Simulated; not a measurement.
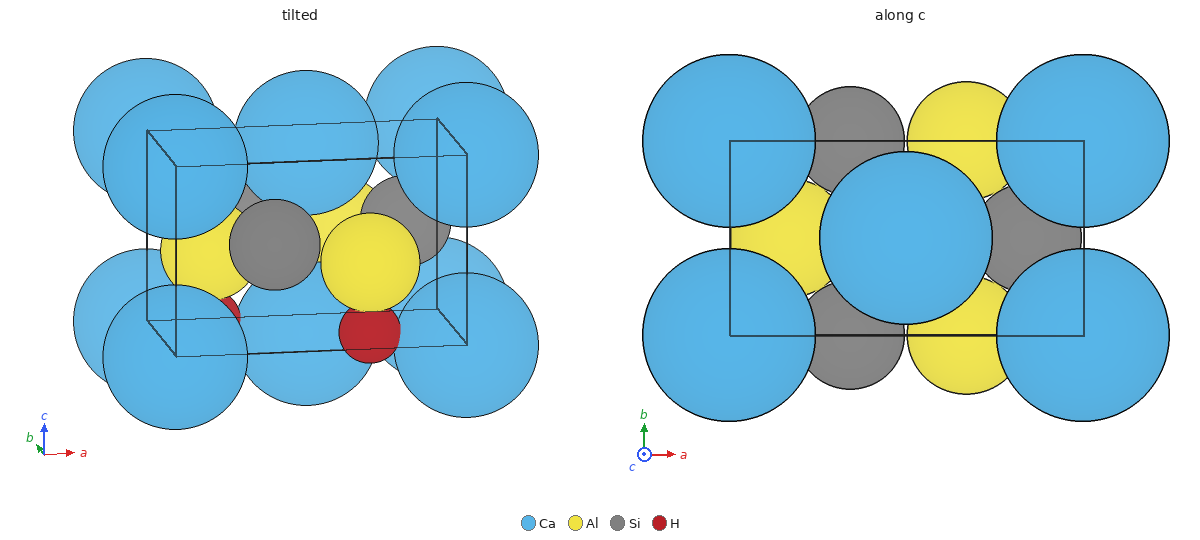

Drawn in the space-filling manner and seen slightly off an axis and along the c axis. The lines enclose the conventional unit cell; boundary atoms appear with their images.

CaAlSiH, space group Cm (No. 8), a = 7.150 Å, b = 3.923 Å, c = 4.724 Å, α = 90.00°, β = 90.00°, γ = 90.00°. The initial geometry was a structure listed in the Materials Project. The cell was then strained or its atoms displaced on purpose. The program was used for an electronic-structure calculation on it.

This one geometry was computed with an electronic-structure code (DFT, plane waves, PAW) at three levels of theory: HSE06, PBE and r2SCAN. It was relaxed with r2SCAN and then strained.

**How does the band gap change with the level of theory?**

PBE: a gap of 0.42 eV, indirect; r2SCAN: a gap of 0.61 eV, indirect; HSE06: a gap of 0.85 eV, indirect.

**Collect the results in a table.**

| level | cutoff (eV) | k-mesh of the run's cell | gap (eV) | pressure (GPa) |
| --- | --- | --- | --- | --- |
| HSE06 | 420 | 6×6×4 | 0.85 | 4.4 |
| PBE | 420 | 12×12×6 | 0.42 | 4.8 |
| r2SCAN | 500 | 12×12×6 | 0.61 | 4.4 |

Gaps are taken on the k-mesh or band path of each run.

Wall time of the runs with 4 atoms in the input: PBE single point, 5.8 s; r2SCAN single point, 15 s; HSE06 single point, 39 s. They ran on 4 threads of Arm Neoverse V2. This isn't a like-for-like benchmark. The hosts were shared, so the times are rough. The program was a development build.
